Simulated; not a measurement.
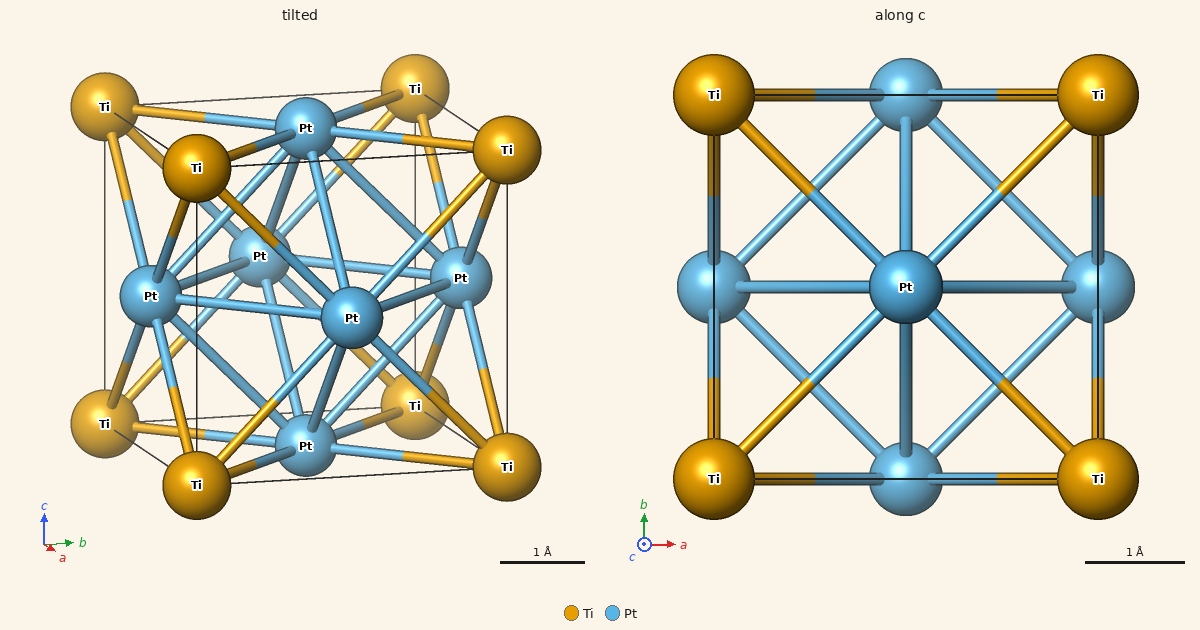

The image is a ball-and-stick drawing of a crystal, viewed slightly off an axis and along the c axis. The parallelepiped is the conventional unit cell.

Connected in the drawing: Pt–Pt up to 3.09 Å, Pt–Ti up to 3.09 Å (cut-off distances).

### What is the chemical formula?

TiPt3. The cell holds 1 Ti, 3 Pt, counting shared atoms by their share.

### Which space group does it belong to?

Pm-3m (No. 221), with Ti on 1a and Pt on 3c.

### Identify the structure type.

Cu₃Au (L1₂) type.

The cell started as a structure as deposited in the Crystallography Open Database. Earlier steps of the study may have refined or changed the cell and positions. A calculation with the program used it as input.

At this level of theory the cell isn't at rest (compressed, at 10 GPa), so its distances can differ from those at equilibrium, the more so the softer the solid.

Timing: the PBE single point behind this (4 atoms in its input) took 1 s on 8 threads of Arm Neoverse V1, with a peak memory of 0.48 GiB. The host was shared, and the program was a development build.
